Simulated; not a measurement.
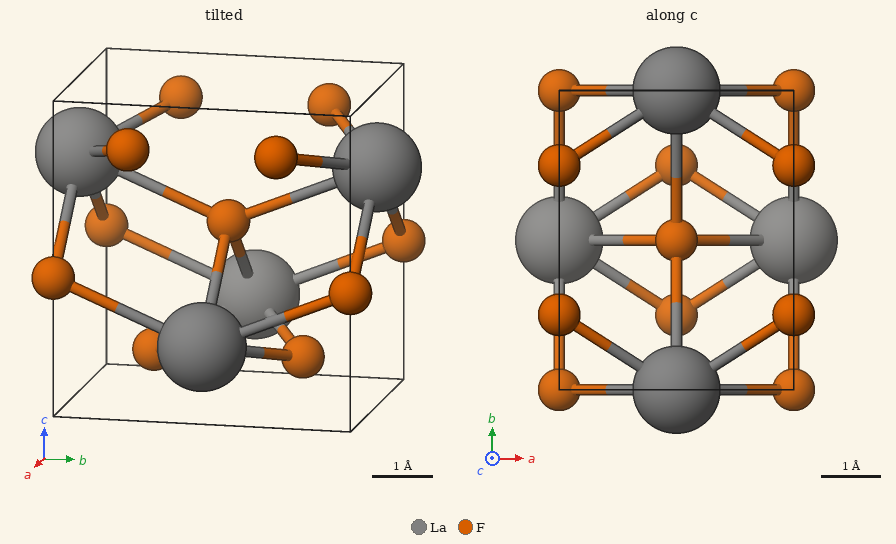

Ball-and-stick representation of a periodic structure, projected slightly off an axis and along the c axis. The frame is the conventional unit cell; atoms at its boundary are shown with their periodic copies.

LaF₃, space group Pmmn (No. 59), a = 4.02 Å, b = 5.13 Å, c = 5.45 Å, α = 90.00°, β = 90.00°, γ = 90.00°.

Run with DFT PBE, scalar-relativistic, plane waves, PAW and these settings: plane-wave cutoff 420 eV, k-points on a 6×6×4 grid, Gaussian smearing of 0.02 eV, no spin polarisation.

Question: What is the band gap, if any?

Answer: An insulator at this level, with a gap of 5.63 eV on the k-mesh (the true edges may lie between mesh points, so the gap can be somewhat smaller).

Provenance: a structure listed in the Materials Project. The geometry was optimised with DFT PBE, scalar-relativistic, plane waves, PAW.

A run of the PBE cell relaxation behind this (8 atoms in its input) took 21 s (wall time) on one thread of Intel Xeon 6975P-C (Granite Rapids), with a peak memory of 0.5 GiB. The host was shared, so the time is rough. The program was a development build.
